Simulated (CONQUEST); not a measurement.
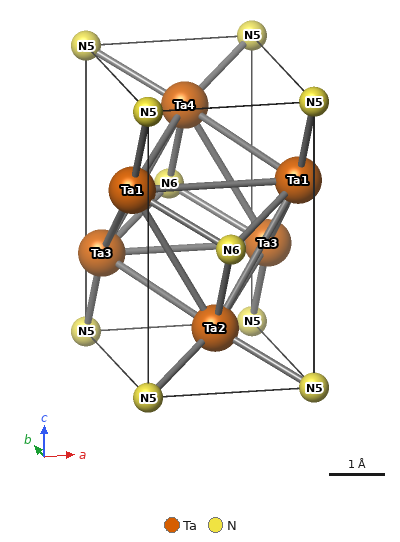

The structure as given in the input (ball-and-stick view of the cell of the calculation, seen slightly off an axis; atoms are numbered from 1 in the order of the input). Near neighbours in the crystal (not all of them lie inside the picture): Ta has 3 N at 2.18 Å and 12 Ta at 2.99 to 3.11 Å; N has 6 Ta at 2.18 Å.

# Density-of-states run of Ta2N

Ta2N (6 atoms in the cell), computed with Kohn-Sham DFT of a periodic cell, WC, PseudoDojo NC PBEsol, no spin polarisation (CONQUEST 1.3).

The structure derives from a Materials Project entry.

### The program's output
```
Simulation cell dimensions:     5.8825 a0 x     9.2027 a0 x    10.1887 a0

      Atomic coordinates (a0)
         Atom         X         Y         Z  Species
            1    0.0000    2.3440    6.7925        1
            2    2.9412    2.3440    1.6981        1
            3    0.0000    6.8586    3.3962        1
            4    2.9412    6.8586    8.4906        1
            5    0.0000    0.0000    0.0000        2
            6    2.9412    0.0000    5.0944        2

         Monkhorst-Pack mesh:   4 x   3 x   3 gamma-centred
        This calculation includes non-local pseudopotentials,
         with a maximum core radius of      7.69991177

    Job title: Ta2N
    Job to be run: static calculation

    Ground state search:
      Support functions represented with PAO basis
      1:1 PAO to SF mapping
      Non-spin-polarised electrons
      Solving for the K matrix using diagonalisation
      Using Fermi-Dirac smearing

    Integration grid size:     32 x   48 x   60

    Integration grid spacing:  0.184 a0 x 0.192 a0 x 0.170 a0

    Number of species:  2
    --------------------------------------------------------
    |   #  mass (au)  Charge (e)  SF Rad (a0)  NSF  Label  |
    --------------------------------------------------------
    |   1    180.950      13.000        8.052   10  Ta     |
    |   2     14.010       5.000        5.752    4  N      |
    --------------------------------------------------------
          SCF tolerance:                 0.00000100
          SCF iterations:               100

    The functional used will be GGA WC

           radial cut-off to be used is taken to be max PAO cut-off radius for this species:    7.699912

           greatest ang. mom. for making density from PAOs:  2

           radial cut-off to be used is taken to be max PAO cut-off radius for this species:    5.483972

           greatest ang. mom. for making density from PAOs:  1
    Minimum blocs/proc is     1440. Maximum blocs/proc is     1440
    set_atom_dens: In set_atomic_density, electrons :      62.000000000000
 matrix_size & matrix_size_padH =           48          48

    Screened ion int: energy:    -194.342967444807 Ha

    new_SC_potl: Starting.  Tolerance:  0.10000E-05

    PulayMixSC: Starting Pulay mixing, A_up =  0.500 A_dn =  0.500
    PulayMixSC: Spin non-polarised calculation.
          Harris-Foulkes Energy            :      -281.262292859785248 Ha
          GroundState Energy (E-(1/2)TS)   :      -281.262796402755214 Ha
          Free Energy (E-TS)               :      -281.263299945725180 Ha
          DFT Total Energy                 :      -280.797308144955878 Ha
          Total number of electrons        :        61.999999999999034
    PulayMixSC: Pulay iteration     1 residual:              0.49946E-02
          Harris-Foulkes Energy            :      -281.264469103982890 Ha
          GroundState Energy (E-(1/2)TS)   :      -281.264921843401225 Ha
          Free Energy (E-TS)               :      -281.265374582819504 Ha
          DFT Total Energy                 :      -280.648421999098900 Ha
          Total number of electrons        :        62.000030269013394
    PulayMixSC: Pulay iteration     2 residual:              0.49491E-02
          Harris-Foulkes Energy            :      -281.136033846303462 Ha
          GroundState Energy (E-(1/2)TS)   :      -281.136578229730048 Ha
          Free Energy (E-TS)               :      -281.137122613156635 Ha
          DFT Total Energy                 :      -281.119792392903719 Ha
          Total number of electrons        :        62.000038127170043
    PulayMixSC: Pulay iteration     3 residual:              0.92718E-03
          Harris-Foulkes Energy            :      -281.132037801168792 Ha
          GroundState Energy (E-(1/2)TS)   :      -281.132579447833848 Ha
          Free Energy (E-TS)               :      -281.133121094498904 Ha
          DFT Total Energy                 :      -281.131212720196231 Ha
          Total number of electrons        :        62.000054003459702
    PulayMixSC: Pulay iteration     4 residual:              0.22619E-03
          Harris-Foulkes Energy            :      -281.131858438431550 Ha
          GroundState Energy (E-(1/2)TS)   :      -281.132389071775265 Ha
          Free Energy (E-TS)               :      -281.132919705118979 Ha
          DFT Total Energy                 :      -281.131857564723703 Ha
          Total number of electrons        :        62.000059277018188
    PulayMixSC: Pulay iteration     5 residual:              0.12090E-04
          Harris-Foulkes Energy            :      -281.131856539406044 Ha
          GroundState Energy (E-(1/2)TS)   :      -281.132387909170745 Ha
          Free Energy (E-TS)               :      -281.132919278935390 Ha
          DFT Total Energy                 :      -281.131856481294392 Ha
          Total number of electrons        :        62.000060056256046
    PulayMixSC: Pulay iteration     6 residual:              0.35486E-05
          Harris-Foulkes Energy            :      -281.131855980876878 Ha
          GroundState Energy (E-(1/2)TS)   :      -281.132387447387941 Ha
          Free Energy (E-TS)               :      -281.132918913899061 Ha
          DFT Total Energy                 :      -281.131855951200350 Ha
          Total number of electrons        :        62.000060531933357
    PulayMixSC: Pulay iteration     7 residual:              0.12443E-05
          Harris-Foulkes Energy            :      -281.131856338679825 Ha
          GroundState Energy (E-(1/2)TS)   :      -281.132387748286533 Ha
          Free Energy (E-TS)               :      -281.132919157893184 Ha
          DFT Total Energy                 :      -281.131856338498437 Ha
          Total number of electrons        :        62.000059474563443
    PulayMixSC: Pulay iteration     8 residual:              0.11845E-06
    PulayMixSC: Reached SCF tolerance of  0.11845E-06 after      8 iterations
      | Number of electrons      =        62.000059
      |* band energy as 2Tr[K.H] =       -69.167566473681219 Ha
      |  screened ion-ion energy =      -194.342967444806959 Ha
      |  Ha correction           =        -0.186082764579131 Ha
      |  XC correction           =       -17.435234200718607 Ha
      | GS Energy as E-(1/2)TS   =      -281.132387748286533 Ha
      | Free Energy as E-TS      =      -281.132919157893184 Ha
      |* Harris-Foulkes energy   =      -281.131856338679825 Ha
      |* DFT total energy        =      -281.131856338498437 Ha
      |  estimated accuracy      =        -0.000000000181387 Ha
    get_E_and_F: Change in energy during last step of electronic optimisation: -0.35780E-06

    BIBLIOGRAPHY: Please consider citing the following references in the conquest.bib file

    CONQUEST:         Bowler2002pt, Miyazaki2004, Nakata2020
    Basis:            Bowler2019
    DM:               Bowler:2006xr
    Pseudopotentials: Hamann2013, Bowler2019
    XC functional:    Wu2006

    Warnings written to file Conquest_warnings; please check
```

### File PostProcessCQ.log
```
CONQUEST charge density conversion and STM image simulation

D. R. Bowler (UCL) and A. Nakata (NIMS)

  Creating projected density of states (pDOS); also generating DOS

  Calculating density of states (DOS)
    Reading k-points from eigenvalues file, not setting from input file
    Fermi level:     -0.18216 Ha   (=    -4.957 eV)
  Reading bands between   -0.100E+13Ha and    0.100E+13Ha
  Bands     1 to    48 were written out by CONQUEST
  DOS lower limit set by user:     -0.78220 Ha
  DOS upper limit set by user:      0.21780 Ha
  Sigma set by user:     0.002000 Ha
  Dividing DOS into   301 bins of width     0.003387 Ha
 iDOS_low is    17.833333347600089
  DOS between      -0.790 Ha and Ef integrates to       26.308 electrons
  DOS between      -0.790 Ha and       0.226 Ha integrates to       60.309 electrons

  Calculating projected density of states (DOS)
    Resolving in l
    Producing pDOS for all atoms in cell
  Opening block file: hilbert_make_blk.dat
  Original run on        1 processors
  Results of integrating pDOS between      -0.790 and       0.226 Ha (electrons per atom).
       Atom       Total        l=0        l=1        l=2
          1       4.467      0.683      0.051      3.734
          2       4.467      0.683      0.051      3.734
          3       4.467      0.683      0.051      3.734
          4       4.467      0.683      0.051      3.734
          5       4.220      0.195      4.025      0.000
          6       4.220      0.195      4.025      0.000
  Integrated pDOS:      26.308 electrons
```

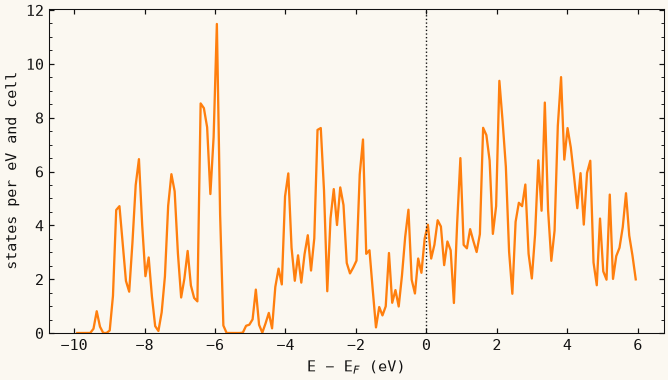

Density of states from the levels on the mesh of the run, whose fine structure reflects that mesh, with energies from the Fermi level of the run. At the top of the window the curve may fall because the computed bands end.

The run was set up as follows.

### Input
```
IO.Title Ta2N
IO.Coordinates coords.dat
IO.FractionalAtomicCoords F
IO.Iprint 2
IO.Iprint_init 1
General.NumberOfSpecies 2
General.PseudopotentialType hamann
General.FunctionalType 104
General.DifferentFunctional T
AtomMove.TypeOfRun static
AtomMove.FullStress T
Grid.GridCutoff 120
DM.SolutionMethod diagon
Diag.MPMesh T
Diag.GammaCentred T
Diag.MPMeshX 4
Diag.MPMeshY 3
Diag.MPMeshZ 3
Diag.kT 0.00183747
minE.SCTolerance 1e-6
SC.MaxIters 100
IO.AtomChargeOutput T
General.NeutralAtomProjector T
IO.writeDOS T
IO.write_proj_DOS T
IO.DumpChargeDensity T
IO.DumpTotPot T
%block ChemicalSpeciesLabel
1 180.950 Ta
2 14.010 N
%endblock
```

Launched with:
```bash
Conquest, then PostProcessCQ with the Process lines added to Conquest_input
```

### Key numbers

- outcome: converged
- space group (tolerance 0.01 Å): P-3m1 (164)
- electrons treated: 62
- free energy: −7650.0164 eV
- Fermi energy of the self-consistent step: −4.957 eV
- gap on the k-point mesh: none (metallic)
- hardware: 1 thread of AMD EPYC (Zen 5), 16 GiB of memory available, shared host
- wall time: 13 s
- peak memory: 0.52 GiB

Settings chosen away from the usual ones: General.NeutralAtomProjector set to T. The settings depart from the standard set-up of this series, which can bear on the numbers. Further notes kept with the run: read_and_write: Functional in input file differs to pseudopotential but proceeding: 104 -116133. Points of doubt noted for this run: potential of other functional; small atomic basis. Spin–orbit coupling is left out, which matters for Ta.
